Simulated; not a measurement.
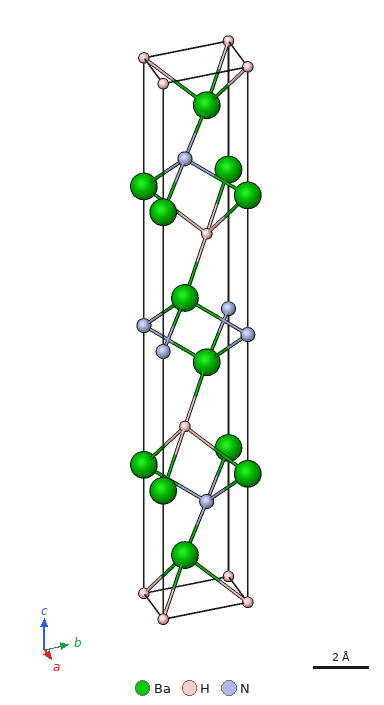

Crystal structure, ball-and-stick style, seen slightly off an axis. One conventional unit cell is framed, with atoms on its boundary repeated.

Work out the formula from the picture.

Answer. Ba2HN. The cell holds 6 Ba, 3 H, 3 N, counting shared atoms by their share.

Identify the Bravais lattice.

Answer. Rhombohedral (trigonal R) lattice; the crystal system is trigonal.

Space group?

Answer. R-3m (No. 166), with Ba on 6c, H on 3a and N on 3b.

It derives from a measured structure from the Crystallography Open Database. The cell was then strained or its atoms displaced on purpose. The program was used for an electronic-structure calculation on it.

Cost: the run behind this (4 atoms in its input) took 15 s of wall time on one thread of Arm Neoverse V1, with a peak memory of 0.47 GiB. The host was shared, so the time is rough. The program was a development build.
